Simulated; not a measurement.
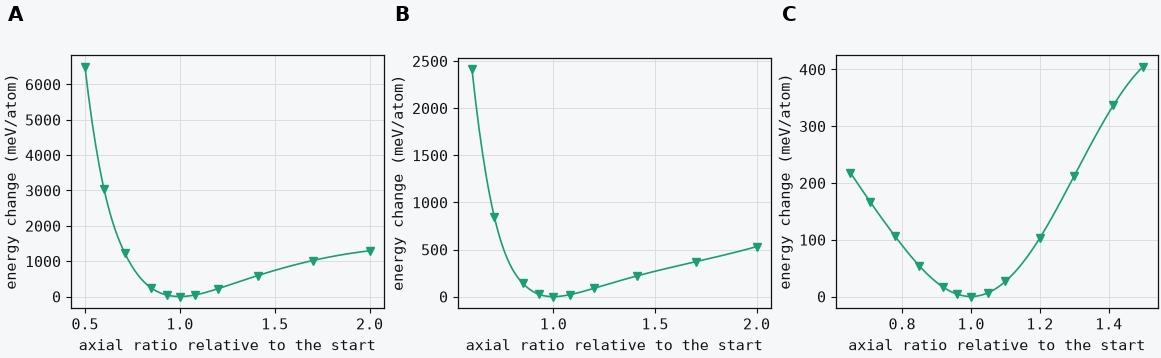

Each panel shows the energy change against relative axial ratio for one of these solids: Cu₂O, Pn-3m (No. 224), 12.5 Å³/atom, path trigonal; GaSb, F-43m (No. 216), 28.6 Å³/atom, path tetragonal; Ge, Fd-3m (No. 227), 22.6 Å³/atom, path trigonal.

Calculation: deformation of a crystal at fixed volume, lengths along the axis scaled against those across it, fractional coordinates fixed, by plane-wave density functional theory with PAW datasets, free energies less that of the undisturbed cell, pressure positive in compression; scalar-relativistic. Level: PBEsol, no spin polarisation.

### Which panel belongs to which solid?

A is Ge (energy change from 0 meV/atom to 6498 meV/atom); B is Cu₂O (energy change from 0 meV/atom to 2415 meV/atom); C is GaSb (energy change from 0 meV/atom to 405 meV/atom).

For Cu₂O, limits of the calculation: atoms far too close at some points of the scan; gap closes along the scan on a mesh chosen for the insulator; no spin polarisation, a magnetic state may lie lower.

For GaSb, limits of the calculation: reference crystal is not relaxed.

For Ge, limits of the calculation: atoms far too close at some points of the scan; reference crystal is not relaxed.

Run times: 34 of the runs behind this (PBEsol single point; inputs of 2 to 6 atoms) needed 8.6 to 45 s of wall time each (median 21 s), on one thread of Intel Xeon at 2.7 GHz or virtual AMD Turin (Zen 5). Launch command: `dft run input.yaml --threads 1 --pin off --max-ram 2560MiB --backend cpu --events-out ev --progress --plain --runs-dir out`. The hosts were shared, and the program was a development build.
